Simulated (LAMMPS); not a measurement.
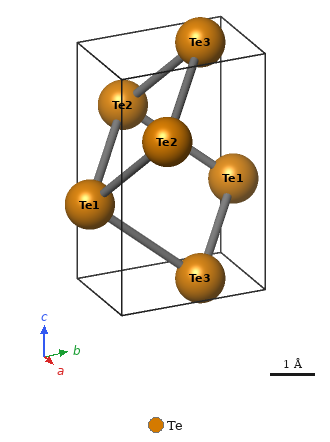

The structure (ball-and-stick view of the cell of the calculation, seen slightly off an axis; atoms are numbered from 1 in the order of the input). Near neighbours in the crystal (not all of them lie inside the picture): Te has 6 Te at 3.20 Å.

# Single-point calculation, with input and output: Te

- system: Te (Pm-3m, 3 atoms in the cell)
- method: classical potential CdTeSe.bop.table (style bop) (LAMMPS 22 Jul 2025 update 4)

The structure derives from a Materials Project entry. It belongs to a series of runs on one base structure; here: volume -3%.

## What the program printed
```
using 1 OpenMP thread(s) per MPI task
Reading data file ...
  triclinic box = (0 0 0) to (4.5260569 3.9196802 5.5432649) with tilt (-2.2630285 9e-08 0)
WARNING: Triclinic box skew is large. LAMMPS will run inefficiently. (src/src/domain.cpp:221)
  1 by 1 by 1 MPI processor grid
  reading atoms ...
  3 atoms
  read_data CPU = 0.000 seconds
WARNING: No fixes with time integration, atoms won't move
Neighbor list info ...
  max neighbors/atom: 2000, page size: 100000
  master list distance cutoff = 6.4465
  ghost atom cutoff = 15
  binsize = 3.22325, bins = 3 2 2
  1 neighbor lists, perpetual/occasional/extra = 1 0 0
  (1) pair bop, perpetual
      attributes: full, newton on, ghost
      pair build: full/bin/ghost
      stencil: full/ghost/bin/3d
      bin: standard
Setting up Verlet run ...
  Unit style    : metal
  Current step  : 0
  Time step     : 0.001
Per MPI rank memory allocation (min/avg/max) = 5.379 | 5.379 | 5.379 Mbytes
   Step         PotEng         Press           Pxx            Pyy            Pzz            Pyz            Pxz            Pxy           Volume          Fmax
         0  -6.47350814 17900.18542681 17900.18545829 17900.18512077 17900.18570138 0.00014870 -0.00137382 0.00194287 98.34137658 0.00000016
Loop time of 6.121e-06 on 1 procs for 0 steps with 3 atoms

81.7% CPU use with 1 MPI tasks x 1 OpenMP threads

MPI task timing breakdown:
Section |  min time  |  avg time  |  max time  |%varavg| %total
---------------------------------------------------------------
Pair    | 0          | 0          | 0          |   0.0 |  0.00
Neigh   | 0          | 0          | 0          |   0.0 |  0.00
Comm    | 0          | 0          | 0          |   0.0 |  0.00
Output  | 0          | 0          | 0          |   0.0 |  0.00
Modify  | 0          | 0          | 0          |   0.0 |  0.00
Other   |            | 6.121e-06  |            |       |100.00

Nlocal:              3 ave           3 max           3 min
Histogram: 1 0 0 0 0 0 0 0 0 0
Nghost:           1491 ave        1491 max        1491 min
Histogram: 1 0 0 0 0 0 0 0 0 0
Neighs:              0 ave           0 max           0 min
Histogram: 1 0 0 0 0 0 0 0 0 0
FullNghs:           96 ave          96 max          96 min
Histogram: 1 0 0 0 0 0 0 0 0 0

Total # of neighbors = 96
Ave neighs/atom = 32
Neighbor list builds = 0
Dangerous builds = 0
```

This output came from the following input.

## Input file
```
units metal
boundary p p p
atom_style atomic
read_data data.lmp
pair_style bop
pair_coeff * * CdTeSe.bop.table Te
comm_modify cutoff 15.0
thermo_style custom step pe press pxx pyy pzz pyz pxz pxy vol fmax
thermo_modify format float %.8f
dump 1 all custom 1 dump.lmp id type x y z fx fy fz
dump_modify 1 sort id format float %.8f
run 0
```

## File data.lmp
```
crystal

3 atoms
1 atom types

0.0 4.52605688 xlo xhi
0.0 3.91968024 ylo yhi
0.0 5.54326494 zlo zhi
-2.26302853 0.00000009 0.00000000 xy xz yz

Masses

1 127.6000

Atoms

1 1 -0.80432612 3.87639349 2.02044978
2 1 3.72173087 1.26327331 3.86820480
3 1 1.45870234 2.56983342 0.17269482
```

Launched with:
```bash
lmp -in in.lmp -log none -nocite
```

## Key numbers

- outcome: converged
- space group (tolerance 0.01 Å): Pm-3m (221)
- potential energy: −6.4735 eV
- pressure: 1.79 GPa
- largest force (length of the vector): under 0.001 eV/Å
- hardware: 1 thread of Intel Xeon (Granite Rapids), 64 GiB of memory available, shared host
- peak memory: 0.032 GiB

Cost: the LAMMPS run behind this (3 atoms in its input) needed 0.19 s on one thread of Intel Xeon 6975P-C (Granite Rapids). The machine was shared with other jobs, which can slow a run.
